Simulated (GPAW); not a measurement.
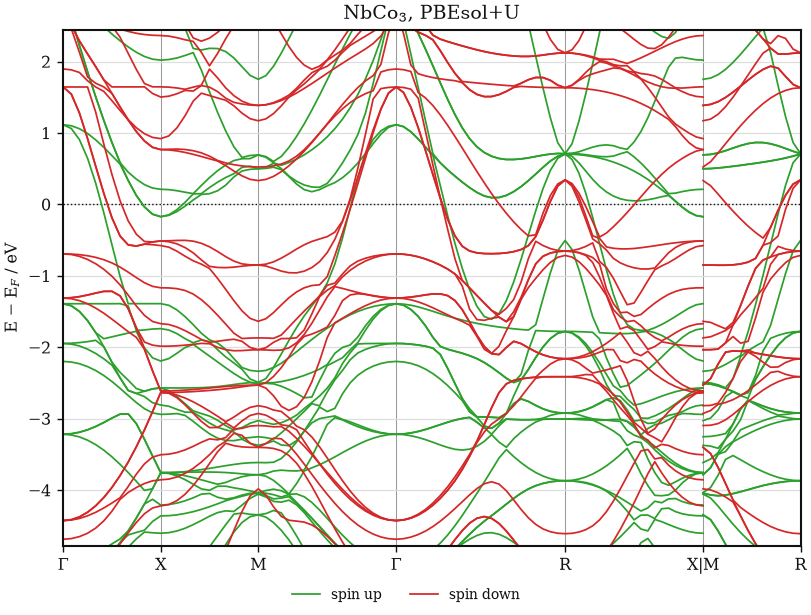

Band structure. Energies are counted from the Fermi level.

What lattice type does the k path imply?

A simple cubic lattice: the path Γ–X–M–Γ–R–X|M–R runs through the special points of its Brillouin zone.

Calculation on NbCo₃, space group Pm-3m, 4 atoms in the cell; cubic a = 3.614 Å.

Method: PBEsol, Co d U = 4 eV, PAW data sets generated in the run's folder for this functional, collinear spin, no spin-orbit coupling, 7×7×7 k mesh, 600 eV cutoff, Fermi-Dirac smearing of 0.05 eV (GPAW).

Is there a gap at the Fermi level?

A metal: 3 spin-up and 4 spin-down bands cross the Fermi level along this path.

On which lines of the path do bands cross the Fermi level?

Bands cross the Fermi level on every line of the path.

Which levels at X lie nearest to the Fermi level?

At X the nearest levels lie 0.17 eV below and 0.21 eV above the Fermi level.

The run ends ferrimagnetic, with 2.00 μB a cell. The U is typed as a test and isn't derived for this compound. The magnetic state is the one that this start led to; another may lie lower. The k mesh is thin for a metal, so its Fermi level is uncertain. The cell comes from a database of computed structures, and whether it is the stable form of this composition wasn't checked.

Timing: the PBEsol+U band structure behind this (4 atoms in its input) took 5.1 min of wall time on one thread of Arm Neoverse V1. The host was shared with other jobs, which can slow a run.
